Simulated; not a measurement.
```yaml
crystal:
  lattice:
    - [0.00000, 5.11500, 5.11500]
    - [5.11500, 0.00000, 5.11500]
    - [5.11500, 5.11500, 0.00000]
  atoms:
    - { symbol: In, position: [0.00000, 0.00000, 0.00000] }
    - { symbol: Hf, position: [0.00000, 0.00000, 0.50000] }
    - { symbol: Hf, position: [0.00000, 0.50000, 0.00000] }
    - { symbol: Hf, position: [0.00000, 0.50000, 0.50000] }
    - { symbol: Hf, position: [0.50000, 0.00000, 0.00000] }
    - { symbol: Hf, position: [0.50000, 0.00000, 0.50000] }
    - { symbol: Hf, position: [0.50000, 0.50000, 0.00000] }
    - { symbol: Hf, position: [0.50000, 0.50000, 0.50000] }
    - { symbol: O, position: [0.12873, 0.12873, 0.12873] }
    - { symbol: O, position: [0.12873, 0.12873, 0.61381] }
    - { symbol: O, position: [0.12873, 0.61381, 0.12873] }
    - { symbol: O, position: [0.12858, 0.62381, 0.62381] }
    - { symbol: O, position: [0.61381, 0.12873, 0.12873] }
    - { symbol: O, position: [0.62381, 0.12858, 0.62381] }
    - { symbol: O, position: [0.62381, 0.62381, 0.12858] }
    - { symbol: O, position: [0.62381, 0.62381, 0.62381] }
    - { symbol: O, position: [0.37619, 0.37619, 0.37619] }
    - { symbol: O, position: [0.37619, 0.37619, 0.87142] }
    - { symbol: O, position: [0.37619, 0.87142, 0.37619] }
    - { symbol: O, position: [0.38619, 0.87127, 0.87127] }
    - { symbol: O, position: [0.87142, 0.37619, 0.37619] }
    - { symbol: O, position: [0.87127, 0.38619, 0.87127] }
    - { symbol: O, position: [0.87127, 0.87127, 0.38619] }
    - { symbol: O, position: [0.87127, 0.87127, 0.87127] }
```

Computed with DFT, PBE, plane-wave PAW, default files, scalar-relativistic.

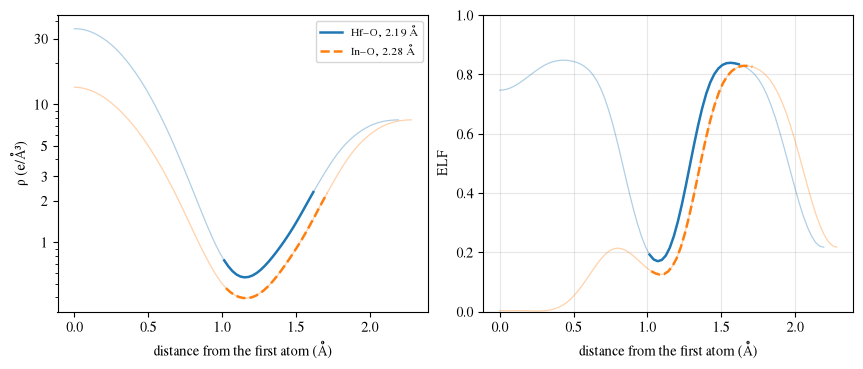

Hf$_{7}$InO$_{16}$ (cell charge −1, with a compensating background) (cell with a defect). Valence charge density (pseudo) and ELF along straight lines between neighbouring atoms. Thin, pale parts lie inside the atomic spheres.

Core electrons are frozen (PAW), and the valence fields are smoothed inside the atomic spheres.

### What can be read from the curves?

Hf–O (2.19 Å): ρ is about 0.58 e/Å³ halfway; the ELF peaks at about 0.85 in the valence shell of O, 0.6 Å from its nucleus, and drops to about 0.15 between the two atoms; no shared electron pair shows on this line.
In–O (2.28 Å): ρ is about 0.39 e/Å³ halfway; the ELF peaks at about 0.85 in the valence shell of O, 0.6 Å from its nucleus, and drops to about 0.10 between the two atoms; no localised pair shows between them.

Cost: the run behind this (24 atoms in its input) took 69 s on one thread of Arm Neoverse V1, with a peak memory of 0.73 GiB. The command was `dft run input.yaml --threads 1 --pin off --max-ram 3072MiB --backend cpu --events-out ev --progress --plain --runs-dir out`. The host was shared, so the time is rough. The program was a development build.
